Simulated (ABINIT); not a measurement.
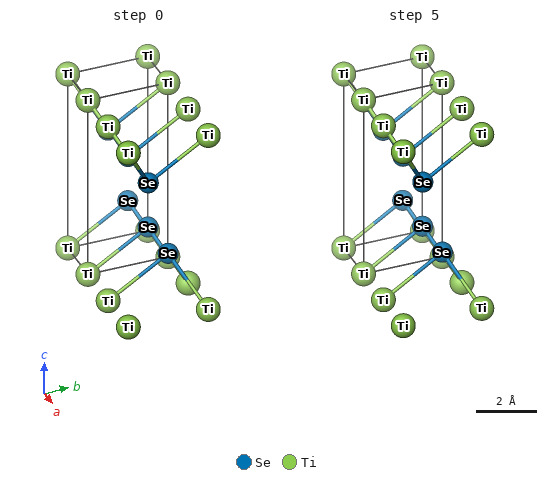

The structure of a crystal of TiSe₂ (set up in P-3m1) before (left) and after (right) a relaxation, at one scale.

Style: ball-and-stick. Shown: the cell of the calculation, repeated 3 × 1 × 1 with one cell outlined, slightly off an axis.

The run lets cell and atoms move.

These are results of Kohn-Sham DFT of a periodic cell, PBEsol, PseudoDojo NC SR PBEsol v0.4.1 standard in ABINIT, not measurements.

Input
```
pp_dirpath "./"
pseudos "Se.upf, Ti.upf"

acell 3*1.0 Angstrom
rprim
     3.5360000000     0.0000000000     0.0000000000
    -1.7680000000     3.0622658278     0.0000000000
     0.0000000000     0.0000000000     6.0040000000
ntypat 2
znucl 34 22
natom 3
typat 1 1 2
chkprim 0
chksymtnons 0
tolsym 1.0e-6
xred
            2/3            1/3   0.7448000000
            1/3            2/3   0.2552000000
            0.0            0.0            0.0

ecut 1170.089609 eV
ecutsm 0.5

kptopt 1
ngkpt 7 7 4
nshiftk 1
shiftk 0.0 0.0 0.0

ixc -116133

nband 27
occopt 3
tsmear 0.05 eV

nstep 80
tolvrs 1.0e-12

iomode 3
prteig 0
prtebands 0
prtwf 0
prtden 0

ionmov 2
optcell 2
ntime 50
tolmxf 2.0e-5
dilatmx 1.08
```

Command:
```bash
abinit run.abi > log 2>&1
```

Summarise the run.

Answer. The run was cut off at its time limit before the relaxation converged, so the last structure is only a point on the way. After 5 geometry steps the energy has fallen by 6.8 meV per atom. The largest force component goes from 0.089 to 0.028 eV/Å. Pressure: −2.39 GPa at the start and −0.07 GPa at the end. The largest moves relative to the cell, 0.013 Å, are those of Se atoms. Ti stays in place. The volume changes by −3.5 %, with a = b 3.536 → 3.474 Å (−1.8 %), c 6.004 → 6.002 Å (0.0 %). Some distances before and after: Se–Ti 2.553 → 2.531 Å. The space group stays P-3m1 (No. 164).

Time and hardware: the PBEsol cell relaxation behind this (3 atoms in its input) was stopped at its time limit after 25 min of wall time on one thread of Arm Neoverse V1. The host was shared with other jobs.
